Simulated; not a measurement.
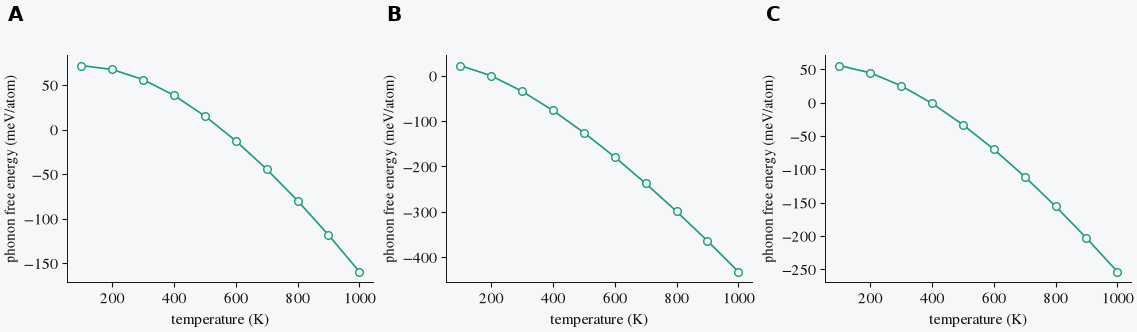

Each panel shows the phonon free energy against temperature for one of these solids: BaO, Fm-3m (No. 225), 20.7 Å³/atom; MgO, Fm-3m (No. 225), 9.4 Å³/atom; YN, F-43m (No. 216), 17.8 Å³/atom.

Calculation: plane-wave density functional theory, PAW datasets, Gaussian smearing 0.05 eV: harmonic lattice thermodynamics at fixed volume from displacements in the supercell given; kB is Boltzmann's constant. Level: PBEsol, no spin polarisation.

Which panel belongs to which solid?

A is MgO (phonon free energy from −160 meV/atom to 72 meV/atom); B is BaO (phonon free energy from −432 meV/atom to 22 meV/atom); C is YN (phonon free energy from −254 meV/atom to 56 meV/atom).

Run times: 3 timed runs behind this (PBEsol phonon) needed 2.1 to 3.2 min of wall time each, on 4 threads of Arm Neoverse V1. The hosts were shared with other jobs. The program was a development build.
